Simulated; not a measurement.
Read the following structure.

```
CELL_PARAMETERS angstrom
2.63288 0.00000 0.00000
0.00000 2.63288 0.00000
0.00000 0.00000 3.61500
ATOMIC_POSITIONS crystal
Cu 0.00000 0.00000 0.00000
Cu 0.50000 0.50000 0.50000
```

Question: Interpret the file: composition, symmetry and coordination.

Answer: The element is copper. It takes space group I4/mmm (No. 139) on a body-centred tetragonal lattice. The cell holds two atoms. The coordination shell of Cu holds twelve Cu in a cuboctahedral arrangement at 2.59 to 2.63 Å. The bonds build a three-dimensional framework.

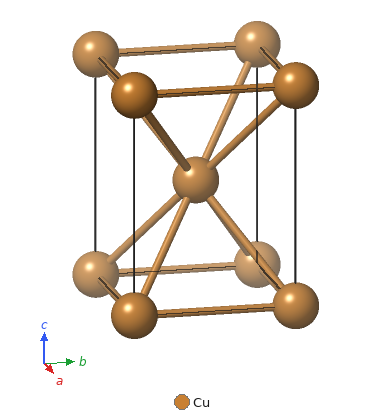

A ball-and-stick rendering, viewed slightly off an axis. The wireframe shows the conventional unit cell.

The structure comes from a structure as deposited in the Crystallography Open Database. The cell was then strained or its atoms displaced on purpose. A calculation with the program used it as input.

At this level of theory the cell isn't at rest (stretched, at -19 GPa), so its distances can differ from those at equilibrium, the more so the softer the solid.

Run time: the LDA single point behind this took 9.6 s on one thread (processor not recorded). The program was a development build.
